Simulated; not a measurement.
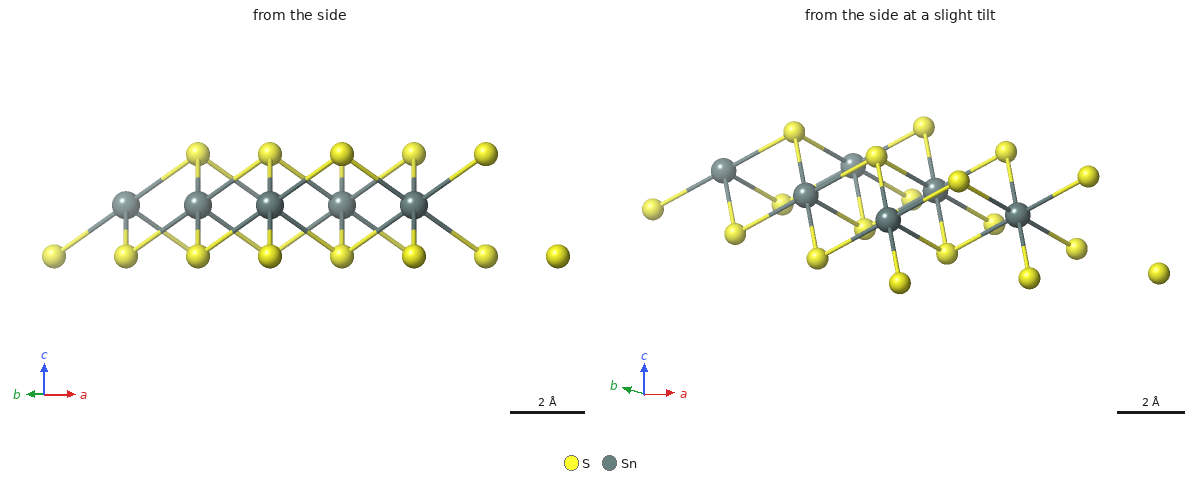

A ball-and-stick picture of a periodic sheet, seen from the side and from the side at a slight tilt. The surface normal points up in side views; the vacuum is left out. 2×3 cells are drawn in the plane, with atoms at the edges repeated.

The cell holds 1 Sn, 2 S.

Which species face the vacuum on either side?

The top face ends in S, the bottom face in S. The two faces are alike.

How thick is it?

About 2.8 Å from the lowest to the highest atom.

Count the planes and say what each contains, starting at the top.

Three planes: S / Sn / S.

Give the coordination of the atoms.

About every S there are three Sn in a trigonal pyramidal arrangement at about 2.7 Å. Each Sn has six S in a distorted octahedral arrangement at about 2.7 Å. The contacts within bonding distance build SnS2 layers parallel to the surface.

Its origin is a structure based on an entry of the Materials Project, from which a slab or single sheet was cut. The cell was then strained or its atoms displaced on purpose. The atoms were relaxed in a fixed cell with the program, DFT PBE+D3(BJ), scalar-relativistic, plane waves, PAW.

Time and hardware: the PBE+D3(BJ) relaxation behind this (3 atoms in its input) needed 64 s (wall time) on one thread (processor not recorded). The command was `dft run input.yaml --threads 1 --pin off --max-ram 3072MiB --backend cpu --events-out ev --progress --plain --runs-dir out`. The program was a development build.
